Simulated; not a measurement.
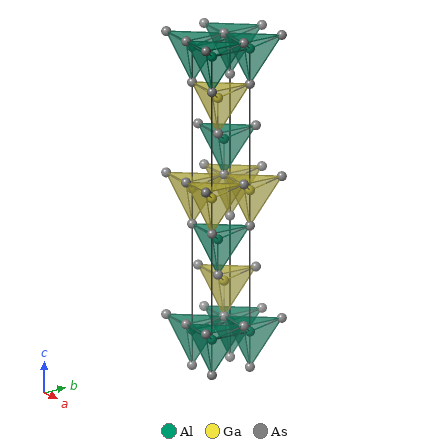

System: AlGaAs₂, space group R3m (No. 160). The picture shows the conventional cell.

Structure:
```xyz
4
Lattice="2.0151 1.1634 6.5789 -2.0151 1.1634 6.5789 0.0000 -2.3269 6.5789" Properties=species:S:1:pos:R:3 pbc="T T T"
Al    0.0000    0.0000   19.7314
Ga    0.0000    0.0000    9.8714
As    0.0000    0.0000    2.4606
As    0.0000    0.0000   12.3441
```

Calculation: harmonic phonon frequencies at the zone centre with atoms at rest in the given cell, without the long-range term of polar modes, the three translations left out, imaginary frequencies are negative; plane waves with PAW datasets, Γ-centred k mesh. Level: PBE, no spin polarisation.

wave cutoff 420 eV; k mesh 12×12×12; occupations fixed; volume relative to the relaxed cell 0.98; phonon method linear response.

Predict the zone-centre optical phonon frequencies (the three acoustic modes are left out).

No frequency is imaginary, so the structure is stable to these displacements (zone-boundary modes weren't tested here). The highest mode lies at 356.2 cm⁻¹ (without the field of polar modes). The optical modes lie at 64.6 (×2), 206.4, 239.8, 251.5 (×2), 352.4 (×2), 356.2 cm⁻¹.

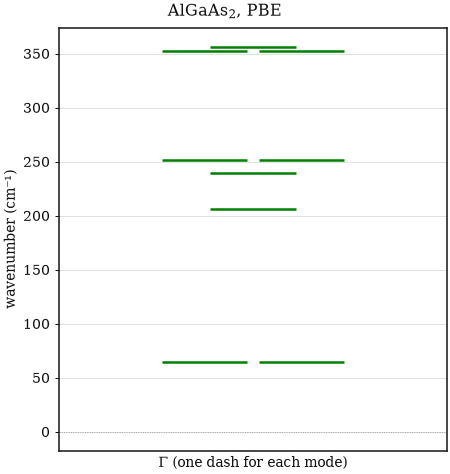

Note: response not fully shown to be converged on the k mesh.

Time and hardware: the PBE phonon run behind this took 12 min of wall time on 2 threads of Intel Xeon 6975P-C (Granite Rapids), with a peak memory of 5 GiB. Command: `dft run input.yaml --threads 2 --pin off --max-ram 7168MiB --backend cpu --events-out ev --progress --plain --runs-dir out`. The host was shared with other jobs. The program was a development build.
